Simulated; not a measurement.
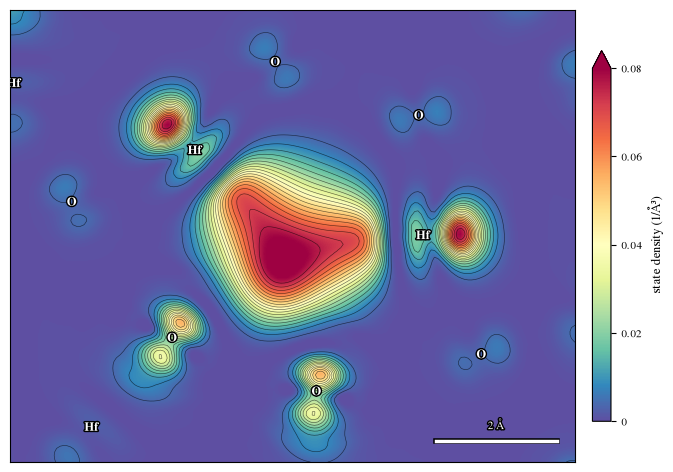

Figure 1: An oxygen vacancy in HfO2 (48-site supercell, relaxed). Density of the Kohn–Sham states between −0.85 and −0.67 eV from the Fermi level (set midway between the highest filled and lowest empty level), scaled to one electron: a map on a plane through the defect site (centre) and two of its neighbours; periodic copies of the defect may show near the edges.

Host space group P2_12_12; k mesh 2×2×2, Gaussian smearing of 0.05 eV; spin-polarised. The host cell comes from a database of computed structures, not from a measurement. Periodic copies of the defect are only 8.7 Å apart, so its states may overlap. The defect started at one place with small seeded moments; other sites and spin states weren't tried.

Method: DFT PBE, scalar-relativistic, plane waves, PAW.

The plotted fields are those of the smooth pseudo-waves, so they aren't physical inside the PAW spheres.

Is this a localised defect state, and where does it sit?

The summed density of these states has much of its density in the empty site itself. Atomic cells share that density out among the neighbours: about 60 % lies on the four atoms within 2.2 Å of the site, out of 47. The largest shares are on four Hf atoms 2.2 Å from the site (60 % together).
Projected on a minimal set of atomic orbitals, a measure other than the cells, its character is Hf 5d (70 %), O 2p (20 %) and Hf 6s (10 %).
The window holds 2 spin-orbitals, filled.
The perfect supercell's gap on this k mesh is 3.9 eV (semilocal functionals narrow gaps, and a coarse mesh can miss the band edges).

Run times: 7 min (state densities), 20 s (perfect supercell) and 3.8 min (neutral defect), on 4 threads of Intel(R) Xeon(R) Platinum 8259CL CPU @ 2.50GHz (Skylake/Cascade Lake) (shared host).
